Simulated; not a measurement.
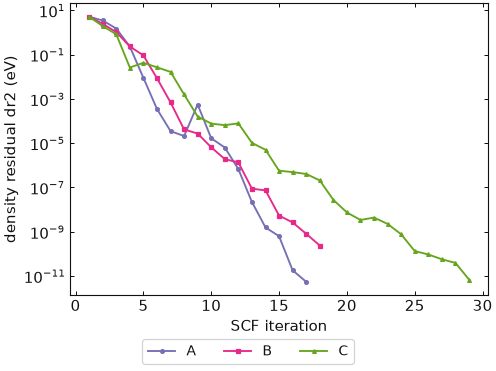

Convergence of one system under several settings.
The run: MoP4 (C2/c, 10 atoms in the cell), by the program, DFT, r2SCAN, PAW, plane waves, scalar-relativistic; cutoff 500 eV, 4×4×4 k-mesh, Fermi–Dirac smearing of 0.05 eV, collinear spins.

A: Anderson, beta 0.5, history 8, no preconditioner
B: default SCF settings
C: Broyden, beta 0.4, magnetisation mixing 0.1

Question: Which runs converged, and in how many iterations?

Answer: Run A converged in 17 iterations. Run B converged in 18 iterations. Run C converged in 29 iterations.

The converged runs agree in energy within 1 meV per atom.

Run times: 3 timed runs behind this (inputs of 10 atoms) took 70 s to 1.8 min of wall time each, on 2 threads of Arm Neoverse V1. The hosts were shared, and the program was a development build.
